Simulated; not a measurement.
System: SiO₂.

```xyz
24
Lattice="-4.9278 0.0000 0.0233 -0.0394 0.0000 -8.8170 0.0000 -8.2022 0.0000" Properties=species:S:1:pos:R:3 pbc="T T T"
Si   -2.9467   -4.6166   -7.3588
Si   -0.4631   -4.6166   -2.9620
Si   -4.5028   -0.5155   -5.8292
Si   -2.0192   -0.5155   -1.4324
Si   -0.4761   -3.5856   -5.8509
Si   -2.9203   -3.5856   -1.4307
Si   -2.0456   -7.6867   -7.3606
Si   -4.4898   -7.6867   -2.9404
O    -1.7056   -3.6992   -6.8871
O    -4.1497   -3.6992   -2.4670
O    -0.8162   -7.8003   -6.3243
O    -3.2604   -7.8003   -1.9042
O    -0.9680   -4.1023   -4.4045
O    -3.4122   -4.1023    0.0156
O    -3.2827   -0.4008   -6.8764
O    -0.7991   -0.4008   -2.4796
O    -4.9532   -2.0506   -5.7424
O    -2.4696   -2.0506   -1.3455
O    -1.5537   -0.0011   -8.8068
O    -3.9979   -0.0011   -4.3867
O    -4.1668   -4.5020   -6.3116
O    -1.6832   -4.5020   -1.9148
O    -2.4963   -6.1517   -7.4458
O    -4.9405   -6.1517   -3.0256
```

Space group C222₁; a cell that goes back to a database of computed crystals (as listed there, or changed since), not necessarily the ambient phase.

The calculation used an electronic-structure code, DFT r2SCAN, scalar-relativistic, plane waves, PAW.

### What will maps of the valence pseudo-density and electron localisation function show?

Si–O (1.60 Å): ρ at the midpoint is about 1.3 e/Å³; the ELF peaks at about 0.85 between the atoms (a polar covalent bond).

### Does the calculation make it a metal, or give it a gap?

It is gapped, with a Kohn–Sham gap of 6.3 eV at the computed k-points, an upper bound to the gap of this method.

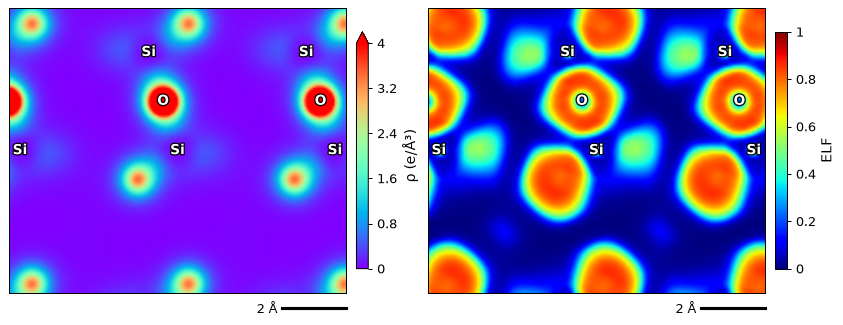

Computed valence pseudo-density and electron localisation function on the (010) plane of the conventional cell, in this order. Atoms just off the plane (O, 0.5 Å away) can leave unmarked features too.

In a PAW calculation such maps are meaningful between the atoms, not at the nuclei.

A run of the r2SCAN cell relaxation behind this (12 atoms in its input) took 80 s on 2 threads of Intel Xeon Platinum 8488C (Sapphire Rapids), with a peak memory of 1 GiB. Launch command: `dft run input.yaml --threads 2 --pin off --max-ram 5120MiB --backend cpu --events-out ev --progress --plain --runs-dir out`. The host was shared with other jobs. The program was a development build.
